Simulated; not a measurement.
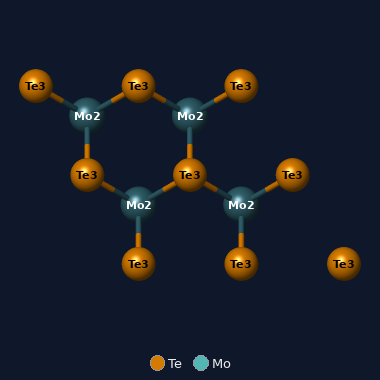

The system is CH on a two-dimensional sheet of Te₂Mo (1H type) (3 atoms of substrate and one adsorbate in a 1 × 1 cell); the picture shows it without the atoms that are moved over the map. 
- CH is moved over the surface cell; relaxed at each place: the height of the adsorbate's atoms; substrate rigid; the origin of the map has the adsorbate above Te3.
- Places are given modulo a cell vector. The map is drawn in real space over the plane of the surface.
- The scan uses a 6 × 6 grid; 10 points were computed and 26 follow by symmetry.
- All energies are given in eV relative to the lowest grid point.
- The magnetic moment jumps between some neighbouring points. With one adsorbate in each 1 × 1 cell, its nearest image is 3.5 Å away, so neighbouring adsorbates interact.
- Method: DFT PBE+D3(BJ), scalar-relativistic, plane waves, PAW. Settings: cutoff 420 eV, k-mesh 9×9×1, gaussian smearing 0.05 eV, spin-polarised.

Range: position of C4 along the first surface vector from 0.000 to 0.833; position of C4 along the second surface vector from 0.000 to 0.833.

What landscape does the calculation give?

Answer. The lowest grid point is at a threefold hollow, (4/6, 2/6) of the cell vectors. The highest grid point, the top site over a surface Te atom, (0/6, 0/6) of the cell vectors, lies 1.20 eV above the lowest.

```
second ↓, first →   0/6   1/6   2/6   3/6   4/6   5/6
              5/6  1.10  0.96  0.67  0.67  0.96  1.10
              4/6  0.77  0.67  0.55  0.67  0.77  0.84
              3/6  0.45  0.67  0.67  0.45  0.33  0.33
              2/6  0.77  0.96  0.77  0.33  0.00  0.33
              1/6  1.10  1.10  0.84  0.33  0.33  0.84
              0/6  1.20  1.10  0.77  0.45  0.77  1.10
```

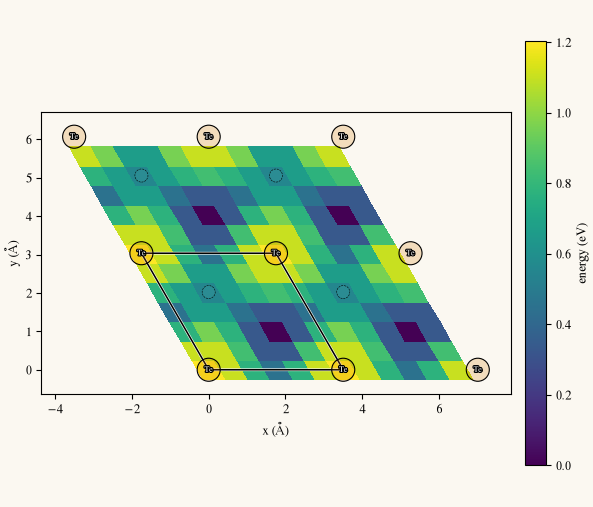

In the figure: one coloured cell a grid point, labelled circles for the atoms of the top layer and small ones for the second layer, the outline of one cell of the 2 × 2 shown.

Each point was launched as `dft run input.yaml --threads 1 --pin off --max-ram 3072MiB --backend cpu --events-out ev --progress --plain --runs-dir out`. The whole map (10 points run) took 28 min on 1 thread of Arm Neoverse V2, on a shared host.

PAW datasets: the set soft_1.
